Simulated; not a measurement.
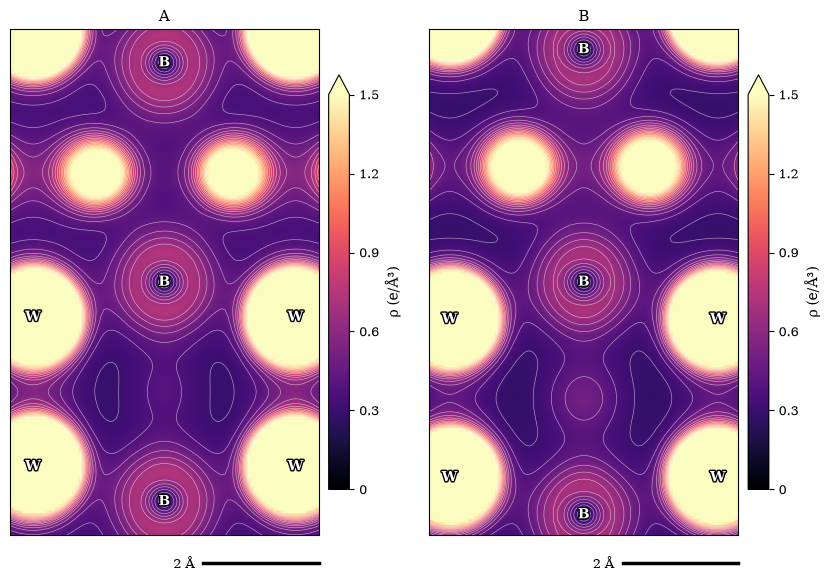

BW2. The valence charge density (pseudo) of two cells that differ in size and shape, on the (110) plane of each (indices in the axes of the calculation cell), at one length scale and on one colour scale: B has 12.4 Å³ an atom and A 11.9.

The calculation used DFT PBE, scalar-relativistic, plane waves, PAW.

> What changes from the larger cell to the smaller?

From the larger cell to the smaller, one W–W contact goes from 2.73 to 2.58 Å, and the density at its midpoint from 0.44 to 0.57 e/Å³; B–W goes from 2.40 to 2.35 Å, and the density at its midpoint from 0.44 to 0.48 e/Å³; the pressure goes from 0.7 to 16 GPa.

Time and hardware: of two timed runs behind this (PBE single point), the shorter took 18 s of wall time and the longer 22 s, on 4 threads of Arm Neoverse N1. Shared hosts; development build.
